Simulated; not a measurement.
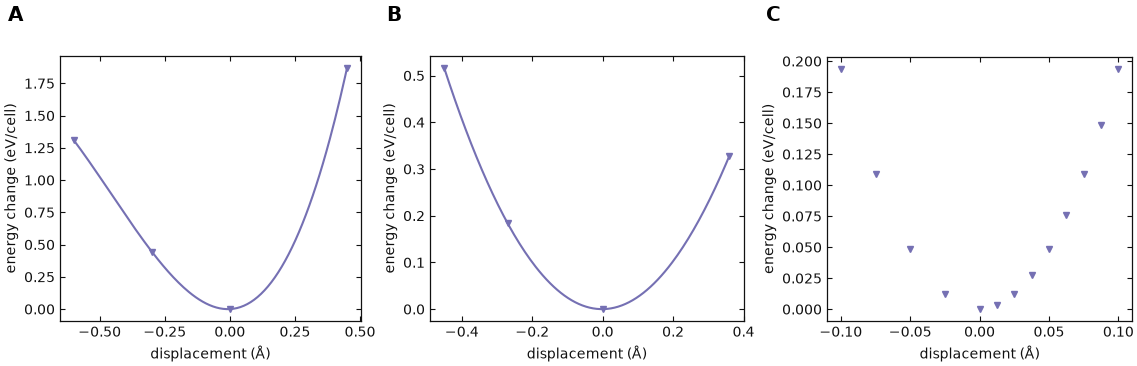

Each panel shows the energy change against displacement for one of these solids: Al, Im-3m (No. 229), 16.2 Å³/atom, direction [1.0, 0.0, 0.0], moved atom 1; C, P6_3/mmc (No. 194), 5.7 Å³/atom, direction [-0.5, -0.86603, 0.0], moved atom 1; Ge, P6_3/mmc (No. 194), 22.8 Å³/atom, direction [0.0, 0.0, 1.0], moved atom 1.

Computed with an electronic-structure code: one atom of a crystal moved along a line, all else fixed, by plane-wave density functional theory with PAW datasets, free energies less that of the undisturbed cell, pressure positive in compression; scalar-relativistic. Level: r2SCAN, no spin polarisation.

Q: Match the panels to the solids.

A: A is Ge (energy change from 0.00 eV/cell to 1.87 eV/cell); B is Al (energy change from 0.0000 eV/cell to 0.5164 eV/cell); C is C (energy change from 0.0000 eV/cell to 0.1937 eV/cell).

For Ge, limits of the calculation: narrow smearing for a metal.

Time and hardware: 17 of the runs behind this (r2SCAN single point; inputs of 4 to 8 atoms) needed 4.5 to 99 s of wall time each (median 31 s), on 1 to 2 threads of Arm Neoverse V1 or Intel Xeon at 2.5 GHz (Skylake/Cascade Lake). The hosts were shared, and the program was a development build.
